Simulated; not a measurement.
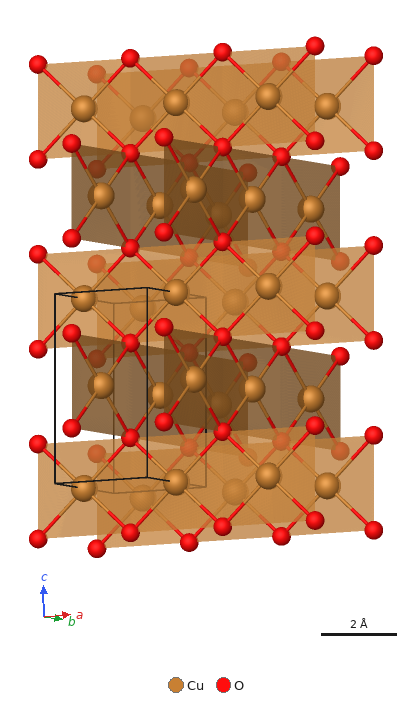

The structure (polyhedral view of the cell of the calculation, repeated 2 × 2 × 2, seen at an oblique angle; polyhedra are completed across the faces of the cell).

# Single-point calculation, with input and output: CuO (part 1 of 3)

System: CuO (4 atoms in the cell).
Method: DFT HSE06, scalar-relativistic, plane waves, PAW (unnamed code).

The structure derives from an entry of the Crystallography Open Database. The run did not end well.

Output
```
Warning: output.stress: scf.convergence.dr2_threshold = 1e-7 eV (the SCF's general default) is looser than the 4e-10 eV advised for a printed stress (1e-10 eV for each atom of the cell: 4). What an SCF threshold leaves in a stress goes as its square root, and in the free energy as the threshold itself, and one threshold admits the most on a small cell: of the crystals measured, under no hybrid functional and no lock of the moments, on runs that ended without the residual-converged pass, on stresses that held no estimate of that error, the worst erred by over 100 MPa in a component at 1e-7 eV an atom and by under 5 at 1e-10. Set scf.convergence.dr2_threshold to 4e-10 eV or tighter. The threshold is an SCF's pass mark: one that does not reach it within its budget of iterations ends unconverged, or closes short of it on a stop that the run arms, and scf.convergence.dr2_threshold's page says what that costs each kind of run
Warning: output.stress: scf.exx.energy_threshold = 1e-6 eV is looser than the 4e-8 eV advised for a stress under a hybrid functional (1e-8 eV for each atom of the cell: 4). Every SCF of the exchange loop can meet its threshold on dr2 while the loop round them stops early: no threshold on dr2 bounds what that leaves in the stress. Set scf.exx.energy_threshold to 4e-8 eV or tighter. The threshold is the loop's pass mark: a loop that does not reach it within its budget of cycles ends unconverged, and scf.exx.energy_threshold's page has the law
Engine: dft, aarch64-unknown-linux-gnu
Pseudopotentials: kind: paw
Pseudopotential: Cu, paw, valence charge 19, recommended cutoff 420 eV (normal), Cu.paw
Pseudopotential: O, paw, valence charge 6, recommended cutoff 420 eV (normal), O.paw
Functional definition: HSE06
  parameter a = 0.25
  parameter omega = 0.11/bohr
  exchange = pbe_x - a*pbe_x_sr(omega) + a*exact_x_sr(omega)
  correlation = pbe_c
Crystal: 4 atoms, lattice volume = 44.790 Å³
Basis set: ecut = 420 eV, 845 PW (Γ), exchange–correlation on 40×40×72 points (8 copies of the dense FFT grid, shifted against one another)
Bands: 32, of which v1, the nominal top of the filled ones, is band 25 counted from 1 (24 counted from 0)
Symmetry: 4 space group operations
Space group: C2/c (ITA 15), of the structure as read, at distance tolerance 3.6e-5 Å
Magnetic group: BNS 15.85 (UNI 92), of the structure as read, at distance tolerance 3.6e-5 Å
k-points: 114 of 384
Non-local potential: Cu, projectors of the file, l = 0: 3, l = 1: 2, l = 2: 3, l = 3: 1
Non-local potential: O, projectors of the file, l = 0: 2, l = 1: 2, l = 2: 1
PAW form: soft (Blöchl's): semilocal exchange-correlation on the pseudo side does not see the compensation charge
PAW frozen core: Cu, regenerated for the run's functional, and the local potential with it (the file was generated under x = pbe(κ = 0.804, μ = 0.2195149727645171), c = pbe(β = 0.06672455060314922))
PAW frozen core: O, regenerated for the run's functional, and the local potential with it (the file was generated under x = pbe(κ = 0.804, μ = 0.2195149727645171), c = pbe(β = 0.06672455060314922))
PAW one-centre angular grid: Cu, 590 points (default); XC on 64 Gauss nodes
PAW one-centre angular grid: O, 110 points (default); XC on 96 Gauss nodes
Initial density: superposition of atomic densities (chi_scale 0.1, normalization cell, long waves kept (reshape's long-wave potential 0.00 eV rms))
Starting moments: Σ|m| = 2 μB on 2 of 4 sites
Initial wavefunctions: pseudopotential atomic-orbital guess
Functional: x = pbe(κ = 0.804, μ = 0.2195149727645171), c = pbe(β = 0.06672455060314922), warm-up for x = pbe(κ = 0.804, μ = 0.2195149727645171) + 0.25 (exact − pbe) at short range (hse, ω = 0.20786987370883472 Å⁻¹), c = pbe(β = 0.06672455060314922); HSE06 as pw.x's `hse` composes it (authors' and Libxc's form: `xc: wpbeh`)
iter 1 solved again at ethr=5.77e-4 eV; its pass at ethr=1.00e-1 eV (dr2=2.88e-1 eV) is discarded
SCF iter   1: F=—  HF=-14381.959962 eV  |F-HF|=—  |Δ(HF+E_count)|=         —  Δρ=7.84e-2 (↑7.84e-2 ↓7.71e-2)  dr2=2.94e-1  dr2_m=2.21e0  M=0.660 μB ∫|m|=0.719 μB  β_m=0.30  ethr=5.77e-4  ⟨swp⟩=5.1  Hψ=42059  notcnv=0
preconditioner: auto → Kerker (q_TF=auto, 2.779 Å⁻¹)  [metal: Δε(μ)=0.016 eV  Ē_g=12.981 eV  σ=0.100 eV  W_gap=0.09  n_scr=16 (ndim 8)  ℏωp=32.4 eV  f_vac=0.011  D(μ)=2.16/eV (n_scr^D=16)]
spin=Collinear: Kerker preconditioning applied to the charge; magnetization (m = ρ↑ − ρ↓) channel mixes plain (no charge-response kernel on spin).
SCF iter   2: F=—  HF=-14382.213798 eV  |F-HF|=—  |Δ(HF+E_count)|=   2.54e-1  Δρ=6.26e-2 (↑6.26e-2 ↓4.93e-2)  dr2=1.78e-1  dr2_m=1.14e0  M=0.651 μB ∫|m|=0.705 μB  β_m=0.30  ethr=5.77e-4  ⟨swp⟩=2.2  Hψ=14612  notcnv=0  defer=2
SCF iter   3: F=—  HF=-14382.373775 eV  |F-HF|=—  |Δ(HF+E_count)|=   1.60e-1  Δρ=4.75e-2 (↑4.75e-2 ↓3.57e-2)  dr2=1.11e-1  dr2_m=6.32e-1  M=0.613 μB ∫|m|=0.666 μB  β_m=0.30  ethr=3.56e-4  ⟨swp⟩=2.0  Hψ=13983  notcnv=0  defer=3
SCF iter   4: F=—  HF=-14382.511448 eV  |F-HF|=—  |Δ(HF+E_count)|=   1.38e-1  Δρ=3.25e-2 (↑3.25e-2 ↓2.61e-2)  dr2=2.03e-2  dr2_m=3.51e-1  M=0.584 μB ∫|m|=0.634 μB  β_m=0.30  ethr=2.23e-4  ⟨swp⟩=3.0  Hψ=17706  notcnv=0  defer=1
SCF iter   5: F=—  HF=-14382.526733 eV  |F-HF|=—  |Δ(HF+E_count)|=   1.53e-2  Δρ=2.40e-2 (↑2.40e-2 ↓2.23e-2)  dr2=3.58e-3  dr2_m=2.18e-1  M=0.538 μB ∫|m|=0.585 μB  β_m=0.30  ethr=4.06e-5  ⟨swp⟩=2.1  Hψ=13109  notcnv=0  defer=7
iter 6 solved again at ethr=2.56e-7 eV; its pass at ethr=7.15e-6 eV (dr2=1.28e-4 eV) is discarded
SCF iter   6: F=—  HF=-14382.541697 eV  |F-HF|=—  |Δ(HF+E_count)|=   1.50e-2  Δρ=1.87e-2 (↑1.84e-2 ↓1.87e-2)  dr2=1.27e-4  dr2_m=1.41e-1  M=0.495 μB ∫|m|=0.539 μB  β_m=0.30  ethr=2.56e-7  ⟨swp⟩=2.5  Hψ=32885  notcnv=0
SCF iter   7: F=—  HF=-14382.549602 eV  |F-HF|=—  |Δ(HF+E_count)|=   7.90e-3  Δρ=1.65e-2 (↑1.38e-2 ↓1.65e-2)  dr2=2.29e-3  dr2_m=9.40e-2  M=0.455 μB ∫|m|=0.496 μB  β_m=0.30  ethr=2.54e-7  ⟨swp⟩=4.0  Hψ=20972  notcnv=0
SCF iter   8: F=—  HF=-14382.555262 eV  |F-HF|=—  |Δ(HF+E_count)|=   5.66e-3  Δρ=1.43e-2 (↑1.08e-2 ↓1.43e-2)  dr2=4.25e-3  dr2_m=6.40e-2  M=0.417 μB ∫|m|=0.456 μB  β_m=0.30  ethr=2.54e-7  ⟨swp⟩=3.6  Hψ=17811  notcnv=0  defer=2
SCF iter   9: F=—  HF=-14382.559335 eV  |F-HF|=—  |Δ(HF+E_count)|=   4.07e-3  Δρ=1.24e-2 (↑8.82e-3 ↓1.24e-2)  dr2=5.69e-3  dr2_m=4.57e-2  M=0.381 μB ∫|m|=0.417 μB  β_m=0.30  ethr=2.54e-7  ⟨swp⟩=3.5  Hψ=18806  notcnv=0
Mixer restart at iter 9: flushing history
spin-set hold released at iteration 9 (site moments contracting): the magnetisation degrees of freedom join the quasi-Newton model from the next iteration; the mixer history was flushed
SCF iter  10: F=—  HF=-14382.561534 eV  |F-HF|=—  |Δ(HF+E_count)|=   2.20e-3  Δρ=9.35e-3 (↑8.35e-3 ↓9.35e-3)  dr2=6.24e-4  dr2_m=3.21e-2  M=0.350 μB ∫|m|=0.384 μB  β_m=0.55  ethr=2.54e-7  ⟨swp⟩=4.0  Hψ=20889  notcnv=0
SCF iter  11: F=—  HF=-14382.576072 eV  |F-HF|=—  |Δ(HF+E_count)|=   1.45e-2  Δρ=9.58e-3 (↑3.35e-3 ↓9.58e-3)  dr2=2.85e-2  dr2_m=1.08e-2  M=0.209 μB ∫|m|=0.234 μB  β_m=0.52  ethr=2.54e-7  ⟨swp⟩=4.5  Hψ=24459  notcnv=0
SCF iter  12: F=—  HF=-14382.573362 eV  |F-HF|=—  |Δ(HF+E_count)|=   2.71e-3  Δρ=2.62e-3 (↑2.62e-3 ↓1.89e-3)  dr2=1.36e-3  dr2_m=1.61e-3  M=0.112 μB ∫|m|=0.128 μB  β_m=0.76  ethr=2.54e-7  ⟨swp⟩=5.0  Hψ=25850  notcnv=0
SCF iter  13: F=—  HF=-14382.575518 eV  |F-HF|=—  |Δ(HF+E_count)|=   2.16e-3  Δρ=8.58e-4 (↑5.91e-4 ↓8.58e-4)  dr2=1.76e-4  dr2_m=1.79e-4  M=0.027 μB ∫|m|=0.033 μB  β_m=0.88  ethr=2.54e-7  ⟨swp⟩=4.0  Hψ=21269  notcnv=0
SCF iter  14: F=—  HF=-14382.575683 eV  |F-HF|=—  |Δ(HF+E_count)|=   1.65e-4  Δρ=2.97e-4 (↑2.97e-4 ↓8.07e-5)  dr2=4.19e-5  dr2_m=5.38e-6  M=0.000 μB ∫|m|=0.002 μB  β_m=0.88  ethr=2.54e-7  ⟨swp⟩=3.5  Hψ=17121  notcnv=0
SCF iter  15: F=—  HF=-14382.575685 eV  |F-HF|=—  |Δ(HF+E_count)|=   2.50e-6  Δρ=1.93e-4 (↑1.93e-4 ↓1.88e-4)  dr2=3.04e-5  dr2_m=1.94e-6  M=0.001 μB ∫|m|=0.002 μB  β_m=0.94  ethr=8.39e-8  ⟨swp⟩=3.0  Hψ=16861  notcnv=0
SCF iter  16: F=—  HF=-14382.575681 eV  |F-HF|=—  |Δ(HF+E_count)|=   4.07e-6  Δρ=4.96e-5 (↑3.48e-5 ↓4.96e-5)  dr2=1.12e-6  dr2_m=4.56e-7  M=0.001 μB ∫|m|=0.001 μB  β_m=0.88  ethr=6.07e-8  ⟨swp⟩=2.4  Hψ=13190  notcnv=0
SCF iter  17: F=—  HF=-14382.575682 eV  |F-HF|=—  |Δ(HF+E_count)|=   8.23e-7  Δρ=2.01e-5 (↑1.27e-5 ↓2.01e-5)  dr2=2.69e-7  dr2_m=8.96e-9  M=-0.000 μB ∫|m|=0.000 μB  β_m=0.94  ethr=2.24e-9  ⟨swp⟩=3.6  Hψ=17378  notcnv=0
SCF iter  18: F=-14382.575682 eV  HF=-14382.575682 eV  |F-HF|=3.05e-9  |Δ(HF+E_count)|=   4.79e-9  Δρ=5.50e-6 (↑2.47e-6 ↓5.50e-6)  dr2=8.10e-9  dr2_m=4.01e-9  M=0.000 μB ∫|m|=0.000 μB  ethr=5.38e-10  ⟨swp⟩=2.6  Hψ=14060  notcnv=0
SCF 1 converged in 18 iterations: F = -14382.575682 eV  dr2 = 8.10e-9
  greatest PAW one-centre occupation: 1.000 electrons in one spin orbital (limit 2), on the Cu atom at site 1 (counted from 0), in its partial waves of l = 0
the exchange loop starts from a state that holds at most 0.1 of the starting moments in size: the semilocal warm-up ended with an absolute magnetisation of 1.3e-4 μB, where they sum to 2 μB in size (2 sites). The loop is not seeded from them.
Initial density: handed on by an earlier stage of this run
Starting moments: Σ|m| = 2 μB on 2 of 4 sites; this step starts from the density that it was given
Initial wavefunctions: those handed on with the density
Functional: x = pbe(κ = 0.804, μ = 0.2195149727645171) + 0.25 (exact − pbe) at short range (hse, ω = 0.20786987370883472 Å⁻¹), c = pbe(β = 0.06672455060314922); HSE06 as pw.x's `hse` composes it (authors' and Libxc's form: `xc: wpbeh`)
Exchange kernel: α = 0.2500, screened, ω = 0.2079 Å⁻¹, Wigner–Seitz truncation, v(0) = 1046.7977 eV·Å³, q-mesh 8×8×6, nearest image of the exchange supercell L = 23.59 Å, pair-density grid 18×18×30, without the augmentation charges, whose exchange is taken in its separable form by FFT convolution over the k-point mesh (sized by the pseudopotential files, 20×20×36 at the most), smooth part of the exact exchange by density-matrix convolution
Frozen-core exchange: fock
iter 1 solved again at ethr=7.90e-4 eV; its pass at ethr=1.00e-1 eV (dr2=3.95e-1 eV) is discarded
SCF iter   1: F=—  HF=-14379.302447 eV  |F-HF|=—  |Δ(HF+E_count)|=         —  Δρ=1.95e-2 (↑1.95e-2 ↓1.94e-2)  dr2=4.14e-1  dr2_m=1.25e-6  M=0.001 μB ∫|m|=0.002 μB  β_m=0.30  ethr=7.90e-4  ⟨swp⟩=4.2  Hψ=30205  notcnv=0
preconditioner: auto → none  [insulator: Δε(μ)=0.130 eV  Ē_g=15.448 eV  σ=0.100 eV  W_gap=0.55  n_scr=16 (ndim 8)  ℏωp=32.4 eV  f_vac=0.048  D(μ)=1.03/eV (n_scr^D=2)]
SCF iter   2: F=—  HF=-14379.262171 eV  |F-HF|=—  |Δ(HF+E_count)|=   4.03e-2  Δρ=4.84e-3 (↑4.83e-3 ↓4.84e-3)  dr2=4.76e-2  dr2_m=2.58e-7  M=0.001 μB ∫|m|=0.002 μB  β_m=0.29  ethr=7.90e-4  ⟨swp⟩=3.0  Hψ=17150  notcnv=0
preconditioner: auto → Kerker (q_TF=auto, 2.779 Å⁻¹)  [metal: Δε(μ)=0.046 eV  Ē_g=15.253 eV  σ=0.100 eV  W_gap=0.24  n_scr=16 (ndim 8)  ℏωp=32.4 eV  f_vac=0.062  D(μ)=1.04/eV (n_scr^D=2)]
spin=Collinear: Kerker preconditioning applied to the charge; magnetization (m = ρ↑ − ρ↓) channel mixes plain (no charge-response kernel on spin).
SCF iter   3: F=—  HF=-14379.251999 eV  |F-HF|=—  |Δ(HF+E_count)|=   1.02e-2  Δρ=4.08e-3 (↑4.08e-3 ↓4.07e-3)  dr2=2.54e-2  dr2_m=1.04e-7  M=0.001 μB ∫|m|=0.001 μB  β_m=0.57  ethr=8.23e-5  ⟨swp⟩=3.0  Hψ=15960  notcnv=0
SCF iter   4: F=—  HF=-14379.246695 eV  |F-HF|=—  |Δ(HF+E_count)|=   5.30e-3  Δρ=1.09e-3 (↑1.09e-3 ↓1.09e-3)  dr2=2.64e-3  dr2_m=4.79e-8  M=0.001 μB ∫|m|=0.001 μB  β_m=0.76  ethr=4.59e-5  ⟨swp⟩=3.2  Hψ=13899  notcnv=0  defer=75
SCF iter   5: F=—  HF=-14379.246269 eV  |F-HF|=—  |Δ(HF+E_count)|=   4.26e-4  Δρ=4.02e-4 (↑4.02e-4 ↓3.94e-4)  dr2=2.81e-4  dr2_m=7.99e-8  M=0.001 μB ∫|m|=0.001 μB  β_m=0.83  ethr=5.17e-6  ⟨swp⟩=3.1  Hψ=16164  notcnv=0
SCF iter   6: F=—  HF=-14379.246263 eV  |F-HF|=—  |Δ(HF+E_count)|=   5.75e-6  Δρ=1.24e-4 (↑1.17e-4 ↓1.24e-4)  dr2=3.40e-5  dr2_m=7.48e-8  M=0.001 μB ∫|m|=0.002 μB  β_m=0.91  ethr=5.58e-7  ⟨swp⟩=4.0  Hψ=16215  notcnv=0
SCF iter   7: F=-14379.246266 eV  HF=-14379.246266 eV  |F-HF|=4.09e-7  |Δ(HF+E_count)|=   3.06e-6  Δρ=4.61e-5 (↑4.61e-5 ↓2.64e-5)  dr2=1.78e-6  dr2_m=1.09e-7  M=0.002 μB ∫|m|=0.002 μB  ethr=6.45e-8  ⟨swp⟩=3.8  Hψ=18166  notcnv=0  defer=26
SCF 2 stopped early in 7 iterations: F = -14379.246266 eV  dr2 = 1.78e-6
  Residual-converged pass: ⟨swp⟩=4.0  Hψ=19920  notcnv=0  max |occ|·‖R‖ = 6.6e-6 eV (tolerance 6.7e-6 eV)  dr2=1.74e-6  dr2_m=1.09e-7  dr2_onsite=3.69e-7  max |Δocc| = 2.1e-8
hybrid outer 1: dexx = +3.714e-2 eV, tail = 1.54e-4 eV
Exchange kernel: α = 0.2500, screened, ω = 0.2079 Å⁻¹, Wigner–Seitz truncation, v(0) = 1046.7977 eV·Å³, q-mesh 8×8×6, nearest image of the exchange supercell L = 23.59 Å, pair-density grid 18×18×30, without the augmentation charges, whose exchange is taken in its separable form by FFT convolution over the k-point mesh (sized by the pseudopotential files, 20×20×36 at the most), smooth part of the exact exchange by density-matrix convolution
Frozen-core exchange: fock
```

Time and hardware: the HSE06 single point behind this (4 atoms in its input) was stopped at its time limit after 29 min of wall time on 2 threads of Arm Neoverse V1, with a peak memory of 4.3 GiB. Launch command: `dft run input.yaml --threads 2 --pin off --max-ram 5120MiB --backend cpu --events-out ev --progress --plain --runs-dir out`. The host was shared, so the time is rough. The unnamed code was a development build.
